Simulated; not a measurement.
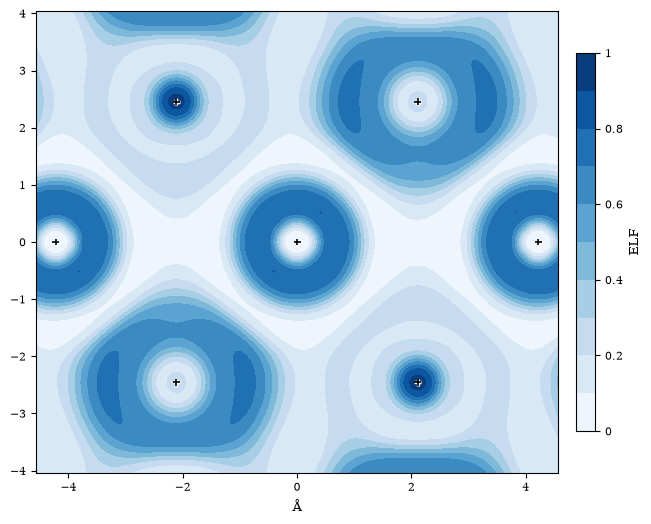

The electron localisation function on a plane through atoms (crosses mark nuclei in the plane).

All numbers below come from Kohn-Sham DFT of a periodic cell, PBEsol, built-in PAW.

Candidates:
A. HfBe₂, a = 3.17 Å, b = 3.78 Å, c = 3.78 Å, α = 120.00°, β = 90.00°, γ = 90.00°. Space group P1; a structure from a database of computed crystals, not necessarily the ambient phase; changed on purpose from its base cell (atoms moved at random by about 0.05 A); not relaxed (largest force 0.6 eV/Å); computed pressure about −2 GPa in this cell.
B. EuCuAs, a = 4.25 Å, b = 4.25 Å, c = 8.44 Å, α = 90.00°, β = 90.00°, γ = 120.00°. Space group P6₃/mmc; a cell that goes back to a database of computed crystals (as listed there, or changed since), not necessarily the ambient phase; computed pressure about −6 GPa in this cell; no Hubbard U on the f states and no spin–orbit coupling; spin-polarised.

Which system is this?

Candidate B: EuCuAs on the (110) plane of the conventional cell, which holds Eu, As and Cu. Eu–As (3.24 Å): the ELF is about 0.15 at the midpoint. Eu–Cu (3.24 Å): the ELF is about 0.10 at the midpoint: no localised pair shows between them.

Time and hardware: of two timed runs behind this (PBEsol single point; inputs of 3 to 6 atoms), the shorter took 7.4 s of wall time and the longer 36 s, on 1 to 2 threads of Intel Xeon 6975P-C (Granite Rapids) or Intel Xeon at 2.3 GHz. The hosts were shared with other jobs. The program was a development build.
